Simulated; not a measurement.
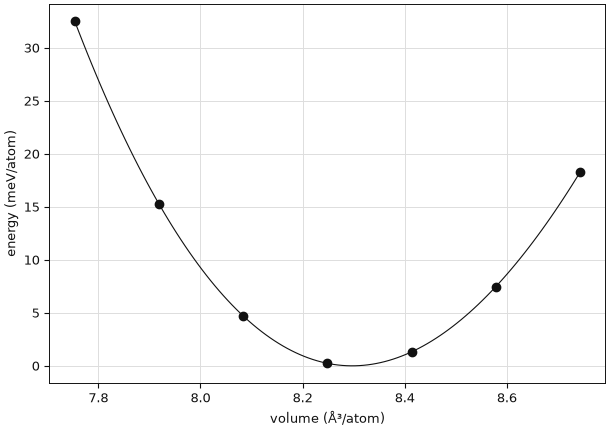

The picture above shows the energy against volume for BN, space group P1 (No. 1).

Structure:
```cif
data_structure
_symmetry_space_group_name_H-M 'P 1'
_symmetry_Int_Tables_number 1
_cell_length_a 2.5080
_cell_length_b 2.5080
_cell_length_c 3.2738
_cell_angle_alpha 101.107
_cell_angle_beta 101.107
_cell_angle_gamma 119.807
_cell_volume 16.50
loop_
_atom_site_label
_atom_site_type_symbol
_atom_site_fract_x
_atom_site_fract_y
_atom_site_fract_z
_atom_site_occupancy
N1 N 0.66851 0.33238 0.98500 1
B1 B 0.97964 0.98350 0.00181 1
```

Method: all-electron LAPW DFT, no spin polarisation; energies at scaled volumes of the given cell, shape and fractions fixed, counted from the fit's minimum, third-order Birch-Murnaghan fit. Level: PBEsol.

k mesh 13×13×9; occupations Fermi–Dirac; smearing width 0.05 eV; potentials all electron LAPW, scalar relativistic; program settings basis error eV/atom 0.001.

This calculation gives: equilibrium volume 8.30 Å³/atom and bulk modulus 264 GPa.

Now the level changes from PBEsol to LDA. Predict the effect.

The equilibrium volume falls from 8.30 to 8.13 Å³/atom (−2.0 %) and the bulk modulus rises from 264 to 275 GPa (+4.2 %).

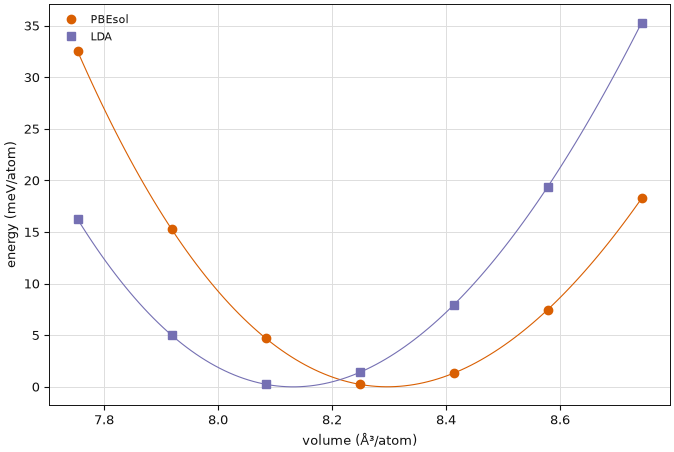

The two results together.

For both, limits of the calculation: shape and atomic fractions are frozen while scaling, which makes layered, chain and framework solids too stiff.

V0 and the bulk modulus come from third-order Birch–Murnaghan fits.

Wall times with 2 atoms in the input: PBEsol equation of state, 25 min; LDA equation of state, 25 min. They ran on one thread of Arm Neoverse N1. Each time covers all that its run computed. The hosts were shared, so the times are rough. The program was a development build.
